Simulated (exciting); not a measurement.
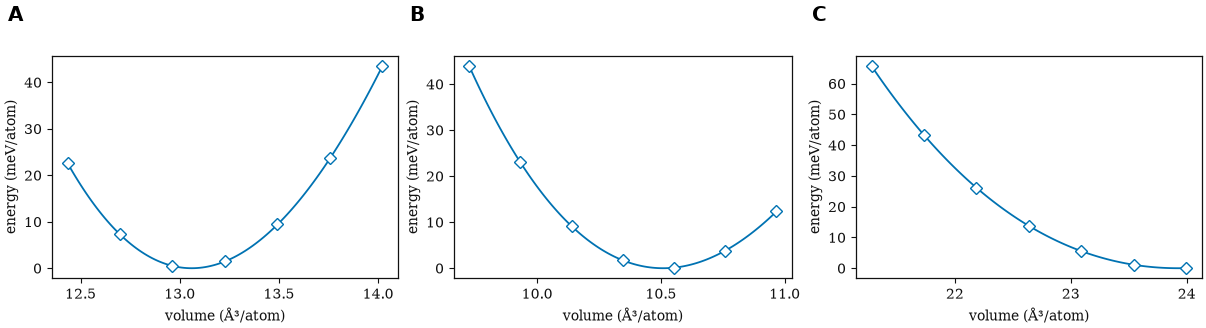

Each panel shows the energy against volume for one of these solids: Ge, Fd-3m (No. 227); SiC, F-43m (No. 216); ZrC, Fm-3m (No. 225).

Computed with exciting sodium: all-electron LAPW DFT, no spin polarisation; energies at scaled volumes of the given cell, shape and fractions fixed, counted from the fit's minimum, third-order Birch-Murnaghan fit. Level: PBE.

Q: Match the panels to the solids.

A: A is ZrC (energy from 0.42 meV/atom to 43.52 meV/atom, V0 13.06 Å³/atom, B0 222 GPa); B is SiC (energy from 0.12 meV/atom to 43.91 meV/atom, V0 10.51 Å³/atom, B0 212 GPa); C is Ge (energy from 0.04 meV/atom to 65.75 meV/atom, V0 23.93 Å³/atom, B0 56.9 GPa).

For Ge, limits of the calculation: the fit and the printed pressures may not fully agree, or the minimum may lie near the end of the range.

Cost: 21 of the runs behind this (PBE equation of state; inputs of 2 atoms) needed 2.1 to 6.5 min of wall time each (median 2.8 min), on one thread of Arm Neoverse V1 or Arm Neoverse V2. Launch command: `OMP_NUM_THREADS=1 exciting_smp`. The hosts were shared, so the times are rough.
